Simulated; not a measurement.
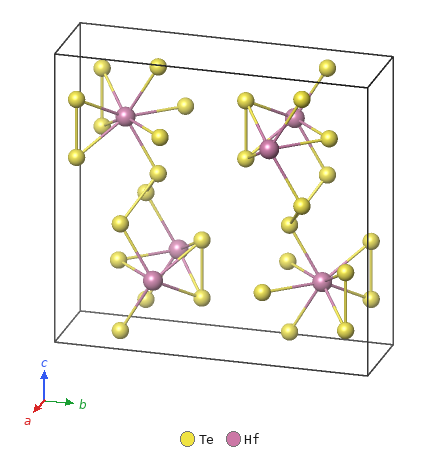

Crystal structure, ball-and-stick style, seen from a general direction. The wireframe shows the conventional unit cell.

Lattice parameters: a = 3.94 Å, b = 14.35 Å, c = 13.60 Å, α = 90.00°, β = 90.00°, γ = 90.00°.

The composition is HfTe5.

Give the crystal system and centring.

Answer. Base-centred orthorhombic.

Which atoms are bonded to Hf?

Answer. Each Hf has eight Te at about 2.9 Å.

Is the bonded network molecular, chain-like, layered or three-dimensional?

Answer. The bonds build HfTe5 layers parallel to (010).

Note that this is a structure as deposited in the Crystallography Open Database, scaled to 97.1 % of the listed volume, and that it hasn't been relaxed. A calculation with the program used it as input.

Time and hardware: the run behind this (12 atoms in its input) took 6.6 min (wall time) on one thread (processor not recorded). The program was a development build.
